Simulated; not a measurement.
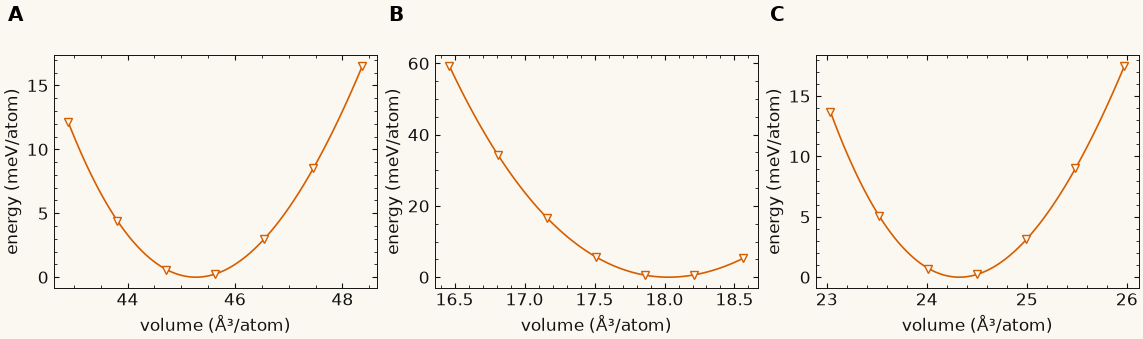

Each panel shows the energy against volume for one of these solids: CdS, P3m1 (No. 156); HgSe, Fm-3m (No. 225); InPd, Pm-3m (No. 221).

Computed with an electronic-structure code: all-electron LAPW DFT, no spin polarisation; energies at scaled volumes of the given cell, shape and fractions fixed, counted from the fit's minimum, third-order Birch-Murnaghan fit. Level: PBE.

Which panel belongs to which solid?

Answer. A is CdS (energy from 0.25 meV/atom to 16.54 meV/atom, V0 45.27 Å³/atom, B0 28.2 GPa); B is InPd (energy from 0.56 meV/atom to 59.33 meV/atom, V0 18.03 Å³/atom, B0 114 GPa); C is HgSe (energy from 0.24 meV/atom to 17.51 meV/atom, V0 24.32 Å³/atom, B0 57.4 GPa).

For CdS, limits of the calculation: the atomic fractions, and in a volume scan the shape, are frozen while scaling, which makes layered, chain and framework solids too stiff.

For HgSe, limits of the calculation: spin-orbit coupling left out, heavy elements.

Timing: 3 timed runs behind this (PBE equation of state; inputs of 2 atoms) took 44 s to 3.8 min of wall time each, on one thread of various Arm Neoverse and Intel Xeon processors. The hosts were shared, so the times are rough. The program was a development build.
